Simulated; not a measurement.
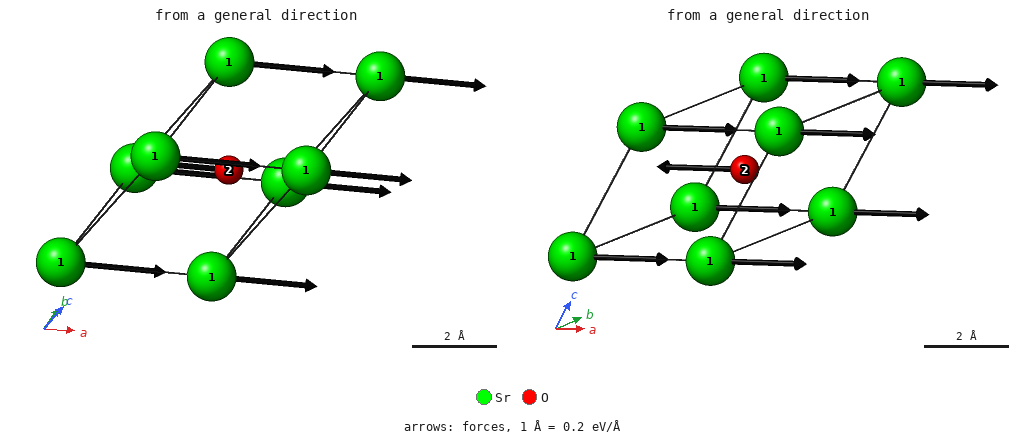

The image is a spheres-only drawing of a crystal, viewed from two general directions. The lines enclose the simulation cell; boundary atoms appear with their images. The arrows are the computed forces on the atoms.

System: SrO. Calculation details: DFT PBE, scalar-relativistic, plane waves, PAW; wavefunction cutoff 420 eV, an 8×8×8 k-point grid, Gaussian smearing of 0.05 eV, no spin polarisation.

> Judging by the arrows, is the geometry relaxed?

No. The atoms still feel forces of up to about 0.4 eV/Å, far above a usual threshold of 0.01 to 0.03 eV/Å.

> Identify the atom with the maximum force.

Sr1 and O2, about 0.4 eV/Å.

Its origin is a structure as deposited in the Crystallography Open Database. The cell was then strained or its atoms displaced on purpose. A calculation with the program used it as input.

The PBE single point behind this (2 atoms in its input) took 3.5 s of wall time on one thread (processor not recorded). The program was a development build.
